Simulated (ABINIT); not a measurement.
# BaTiO3 (Pm-3m) in ABINIT: further runs

The runs below take BaTiO3 through single point, with PBE, LDA.

Everything below comes from runs of ABINIT 10.8.3 (patched build). Logs are shortened: lines on timing, memory, paths and dates and some standing lists are left out, and cuts for length are marked. The log counts tension as positive stress, the text compression.

### Step 1. Starting point

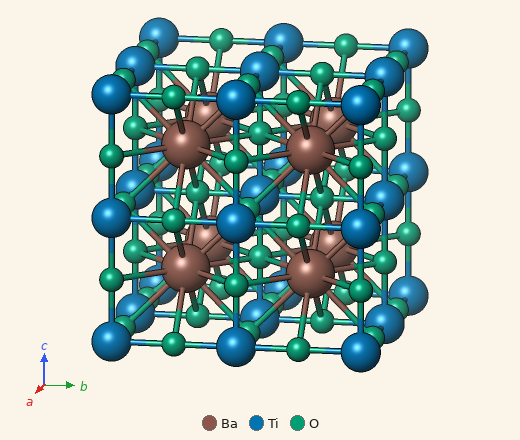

The structure, seen slightly off an axis (barium brown, titanium blue, oxygen teal).

### Step 2. Single point, PBE

run.abi

```
# Pseudopotentials
pp_dirpath "./"
pseudos "Ba.upf, Ti.upf, O.upf"

# Structure
acell 7.5702428553 7.5702428553 7.5702428553
rprim
     1.0000000000     0.0000000000     0.0000000000
     0.0000000000     1.0000000000     0.0000000000
     0.0000000000     0.0000000000     1.0000000000
ntypat 3
znucl 56 22 8
natom 5
typat 1 2 3 3 3
xred
     0.5000000000     0.5000000000     0.5000000000
     0.0000000000     0.0000000000     0.0000000000
     0.0000000000     0.0000000000     0.5000000000
     0.0000000000     0.5000000000     0.0000000000
     0.5000000000     0.0000000000     0.0000000000

# Plane-wave basis
ecut 35.0

# k points
kptopt 1
ngkpt 5 5 5
nshiftk 1
shiftk 0.0 0.0 0.0

# Exchange and correlation
ixc 11

# Bands and occupations
nband 24
occopt 3
tsmear 0.05 eV

# SCF cycle
nstep 100
tolvrs 1.0e-10

# Output
iomode 3
prtwf 0
prtden 0
prteig 0
prtebands 0
```

Potentials or basis: PseudoDojo NC SR PBE v0.4.1 standard.

Run with:

```sh
$ mpirun --bind-to none -np 4 abinit run.abi > log 2>&1
```

run.abo:

```text
.Version 10.8.3 of ABINIT
 Symmetries : space group Pm -3 m (#221); Bravais cP (primitive cubic)
================================================================================
 Values of the parameters that define the memory need of the present run
     intxc =       0    ionmov =       0      iscf =       7    lmnmax =       6
     lnmax =       6     mgfft =      45  mpssoang =       3    mqgrid =    3001
     natom =       5  nloc_mem =       1    nspden =       1   nspinor =       1
    nsppol =       1      nsym =      48    n1xccc =    2501    ntypat =       3
    occopt =       3   xclevel =       2
       mpw =        4305          nfft =       91125          nkpt =          10
================================================================================
================================================================================

--------------------------------------------------------------------------------
------------- Echo of variables that govern the present computation ------------
--------------------------------------------------------------------------------
 -outvars: echo values of preprocessed input variables --------
            acell      7.5702428553E+00  7.5702428553E+00  7.5702428553E+00 Bohr
              amu      1.37327000E+02  4.78800000E+01  1.59994000E+01
             ecut      3.50000000E+01 Hartree
              ixc          11
         kptrlatt        5    0    0      0    5    0      0    0    5
          kptrlen      3.78512143E+01
            natom           5
            nband          24
            ngfft          45      45      45
             nkpt          10
            nstep         100
             nsym          48
           ntypat           3
           occopt           3
           prtden           0
        prtebands           0
           prteig           0
            prtwf           0
          spgroup         221
           tolvrs      1.00000000E-10
           tsmear      1.83746611E-03 Hartree
            typat      1  2  3  3  3
           xangst      2.0029999987E+00  2.0029999987E+00  2.0029999987E+00
                       0.0000000000E+00  0.0000000000E+00  0.0000000000E+00
                       0.0000000000E+00  0.0000000000E+00  2.0029999987E+00
                       0.0000000000E+00  2.0029999987E+00  0.0000000000E+00
                       2.0029999987E+00  0.0000000000E+00  0.0000000000E+00
            xcart      3.7851214276E+00  3.7851214276E+00  3.7851214276E+00
                       0.0000000000E+00  0.0000000000E+00  0.0000000000E+00
                       0.0000000000E+00  0.0000000000E+00  3.7851214276E+00
                       0.0000000000E+00  3.7851214276E+00  0.0000000000E+00
                       3.7851214276E+00  0.0000000000E+00  0.0000000000E+00
             xred      5.0000000000E-01  5.0000000000E-01  5.0000000000E-01
                       0.0000000000E+00  0.0000000000E+00  0.0000000000E+00
                       0.0000000000E+00  0.0000000000E+00  5.0000000000E-01
                       0.0000000000E+00  5.0000000000E-01  0.0000000000E+00
                       5.0000000000E-01  0.0000000000E+00  0.0000000000E+00
            znucl       56.00000   22.00000    8.00000

================================================================================

 chkinp: Checking input parameters for consistency.

================================================================================
== DATASET  1 ==================================================================

--- !DatasetInfo
iteration_state: {dtset: 1, }
dimensions: {natom: 5, nkpt: 10, mband: 24, nsppol: 1, nspinor: 1, nspden: 1, mpw: 4305, }
cutoff_energies: {ecut:  35.0, pawecutdg:  -1.0, }
electrons: {nelect:   4.00000000E+01, charge:   0.00000000E+00, occopt:   3.00000000E+00, tsmear:   1.83746611E-03, }
meta: {optdriver: 0, ionmov: 0, optcell: 0, iscf: 7, paral_kgb: 0, }
...

 Exchange-correlation functional for the present dataset will be:
  GGA: Perdew-Burke-Ernzerhof functional - ixc=11
  J.P.Perdew, K.Burke, M.Ernzerhof, PRL 77, 3865 (1996)

 Real(R)+Recip(G) space primitive vectors, cartesian coordinates (Bohr,Bohr^-1):
 R(1)=  7.5702429  0.0000000  0.0000000  G(1)=  0.1320962  0.0000000  0.0000000
 R(2)=  0.0000000  7.5702429  0.0000000  G(2)=  0.0000000  0.1320962  0.0000000
 R(3)=  0.0000000  0.0000000  7.5702429  G(3)=  0.0000000  0.0000000  0.1320962
 Unit cell volume ucvol=  4.3383984E+02 bohr^3
 Angles (23,13,12)=  9.00000000E+01  9.00000000E+01  9.00000000E+01 degrees

 getcut: wavevector=  0.0000  0.0000  0.0000  ngfft=  45  45  45
         ecut(hartree)=     35.000   => boxcut(ratio)=   2.18245
[... 69 lines left out ...]
- [  0.00000000E+00,   0.00000000E+00,  -1.61497706E-05, ]
pressure_GPa:   4.7514E-01
xred      :
- [  5.0000E-01,   5.0000E-01,   5.0000E-01, Ba]
- [  0.0000E+00,   0.0000E+00,   0.0000E+00, Ti]
- [  0.0000E+00,   0.0000E+00,   5.0000E-01,  O]
- [  0.0000E+00,   5.0000E-01,   0.0000E+00,  O]
- [  5.0000E-01,   0.0000E+00,   0.0000E+00,  O]
cartesian_forces: # hartree/bohr
- [ -0.00000000E+00,  -0.00000000E+00,  -0.00000000E+00, ]
- [ -0.00000000E+00,  -0.00000000E+00,  -0.00000000E+00, ]
- [ -0.00000000E+00,  -0.00000000E+00,  -0.00000000E+00, ]
- [ -0.00000000E+00,  -0.00000000E+00,  -0.00000000E+00, ]
- [ -0.00000000E+00,  -0.00000000E+00,  -0.00000000E+00, ]
force_length_stats: {min:   0.00000000E+00, max:   0.00000000E+00, mean:   0.00000000E+00, }
...

 Integrated electronic density in atomic spheres:
 ------------------------------------------------
 Atom  Sphere_radius  Integrated_density
    1        2.00000          5.30121668
    2        2.00000          9.37831722
    3        2.00000          6.21072806
    4        2.00000          6.21072806
    5        2.00000          6.21072806
================================================================================

 ----iterations are completed or convergence reached----

 Mean square residual over all n,k,spin=   29.103E-08; max=  36.072E-06
 reduced coordinates (array xred) for    5 atoms
       0.500000000000      0.500000000000      0.500000000000
       0.000000000000      0.000000000000      0.000000000000
       0.000000000000      0.000000000000      0.500000000000
       0.000000000000      0.500000000000      0.000000000000
       0.500000000000      0.000000000000      0.000000000000
 rms dE/dt=  0.0000E+00; max dE/dt=  0.0000E+00; dE/dt below (all hartree)
    1       0.000000000000      0.000000000000      0.000000000000
    2       0.000000000000      0.000000000000      0.000000000000
    3       0.000000000000      0.000000000000      0.000000000000
    4       0.000000000000      0.000000000000      0.000000000000
    5       0.000000000000      0.000000000000      0.000000000000

 cartesian coordinates (angstrom) at end:
    1      2.00299999865415     2.00299999865415     2.00299999865415
    2      0.00000000000000     0.00000000000000     0.00000000000000
    3      0.00000000000000     0.00000000000000     2.00299999865415
    4      0.00000000000000     2.00299999865415     0.00000000000000
    5      2.00299999865415     0.00000000000000     0.00000000000000

 cartesian forces (hartree/bohr) at end:
    1     -0.00000000000000    -0.00000000000000    -0.00000000000000
    2     -0.00000000000000    -0.00000000000000    -0.00000000000000
    3     -0.00000000000000    -0.00000000000000    -0.00000000000000
    4     -0.00000000000000    -0.00000000000000    -0.00000000000000
    5     -0.00000000000000    -0.00000000000000    -0.00000000000000
 frms,max,avg= 0.0000000E+00 0.0000000E+00   0.000E+00  0.000E+00  0.000E+00 h/b

 cartesian forces (eV/Angstrom) at end:
    1     -0.00000000000000    -0.00000000000000    -0.00000000000000
    2     -0.00000000000000    -0.00000000000000    -0.00000000000000
    3     -0.00000000000000    -0.00000000000000    -0.00000000000000
    4     -0.00000000000000    -0.00000000000000    -0.00000000000000
    5     -0.00000000000000    -0.00000000000000    -0.00000000000000
 frms,max,avg= 0.0000000E+00 0.0000000E+00   0.000E+00  0.000E+00  0.000E+00 e/A
 length scales=  7.570242855300  7.570242855300  7.570242855300 bohr
              =  4.005999997308  4.005999997308  4.005999997308 angstroms
 Fermi (or HOMO) energy (hartree) =   0.27451   Average Vxc (hartree)=  -0.42033
 Eigenvalues (hartree) for nkpt=  10  k points:
 kpt#   1, nband= 24, wtk=  0.00800, kpt=  0.0000  0.0000  0.0000 (reduced coord)
  -1.83758   -0.96403   -0.96403   -0.96403   -0.66769   -0.37549   -0.35065   -0.35065
  -0.12254   -0.12254   -0.12254    0.15825    0.15825    0.15825    0.20238    0.20238
   0.20238    0.23738    0.23738    0.23738    0.30835    0.30835    0.30835    0.38818
      occupation numbers for kpt#   1
   2.00000    2.00000    2.00000    2.00000    2.00000    2.00000    2.00000    2.00000
   2.00000    2.00000    2.00000    2.00000    2.00000    2.00000    2.00000    2.00000
   2.00000    2.00000    2.00000    2.00000    0.00000    0.00000    0.00000    0.00000
 prteigrs : prtvol=0 or 1, do not print more k-points.

--- !EnergyTerms
iteration_state     : {dtset: 1, }
comment             : Components of total free energy in Hartree
kinetic             :  6.26679009843584E+01
hartree             :  2.97594660343267E+01
xc                  : -2.80434681129270E+01
Ewald energy        : -1.03574517585627E+02
psp_core            :  5.53377600824006E+00
local_psp           : -1.00448486680706E+02
non_local_psp       : -3.27834910420885E+00
internal            : -1.37383678456544E+02
'-kT*entropy'       : -6.88097923456675E-11
total_energy        : -1.37383678456613E+02
total_energy_eV     : -3.73840033837655E+03
band_energy         : -1.06559681880667E+01
...

 Cartesian components of stress tensor (hartree/bohr^3)
  sigma(1 1)= -1.61497706E-05  sigma(3 2)=  0.00000000E+00
  sigma(2 2)= -1.61497706E-05  sigma(3 1)=  0.00000000E+00
  sigma(3 3)= -1.61497706E-05  sigma(2 1)=  0.00000000E+00

-Cartesian components of stress tensor (GPa)         [Pressure=  4.7514E-01 GPa]
- sigma(1 1)= -4.75142655E-01  sigma(3 2)=  0.00000000E+00
- sigma(2 2)= -4.75142655E-01  sigma(3 1)=  0.00000000E+00
- sigma(3 3)= -4.75142655E-01  sigma(2 1)=  0.00000000E+00

== END DATASET(S) ==============================================================
================================================================================

 -outvars: echo values of variables after computation  --------
            acell      7.5702428553E+00  7.5702428553E+00  7.5702428553E+00 Bohr
           etotal     -1.3738367846E+02
            fcart     -0.0000000000E+00 -0.0000000000E+00 -0.0000000000E+00
                      -0.0000000000E+00 -0.0000000000E+00 -0.0000000000E+00
                      -0.0000000000E+00 -0.0000000000E+00 -0.0000000000E+00
                      -0.0000000000E+00 -0.0000000000E+00 -0.0000000000E+00
                      -0.0000000000E+00 -0.0000000000E+00 -0.0000000000E+00
           strten     -1.6149770581E-05 -1.6149770581E-05 -1.6149770581E-05
                       0.0000000000E+00  0.0000000000E+00  0.0000000000E+00
           xangst      2.0029999987E+00  2.0029999987E+00  2.0029999987E+00
                       0.0000000000E+00  0.0000000000E+00  0.0000000000E+00
                       0.0000000000E+00  0.0000000000E+00  2.0029999987E+00
                       0.0000000000E+00  2.0029999987E+00  0.0000000000E+00
                       2.0029999987E+00  0.0000000000E+00  0.0000000000E+00
             xred      5.0000000000E-01  5.0000000000E-01  5.0000000000E-01
                       0.0000000000E+00  0.0000000000E+00  0.0000000000E+00
                       0.0000000000E+00  0.0000000000E+00  5.0000000000E-01
                       0.0000000000E+00  5.0000000000E-01  0.0000000000E+00
                       5.0000000000E-01  0.0000000000E+00  0.0000000000E+00
 Calculation completed.
```

It took 15 s on 4 MPI ranks of AMD EPYC 9R45 (Zen 5), shared host; peak memory 0.32 GiB.

What came out:

```yaml
Free_energy: -3738.4003 eV
Band_gap_on_the_k_mesh: 1.91 eV, indirect (least direct gap 1.93 eV)
Valence_electrons_inside_the_program's_atomic_spheres: Ba 5.30; Ti 9.38; O 6.21
```

Caveat: the cutoff is too short for stress, so the log's stress isn't used; this set's barium file shifts pressures by 1 GPa against other sets; this release of the barium file is off; spin-orbit coupling is left out, which moves the levels of the heavy elements; an odd mesh through Γ misses points on the zone boundary, where band edges often lie. PBE gaps usually lie below the measured ones, often by a third to a half.

(Part 1 of 2 ends here.)
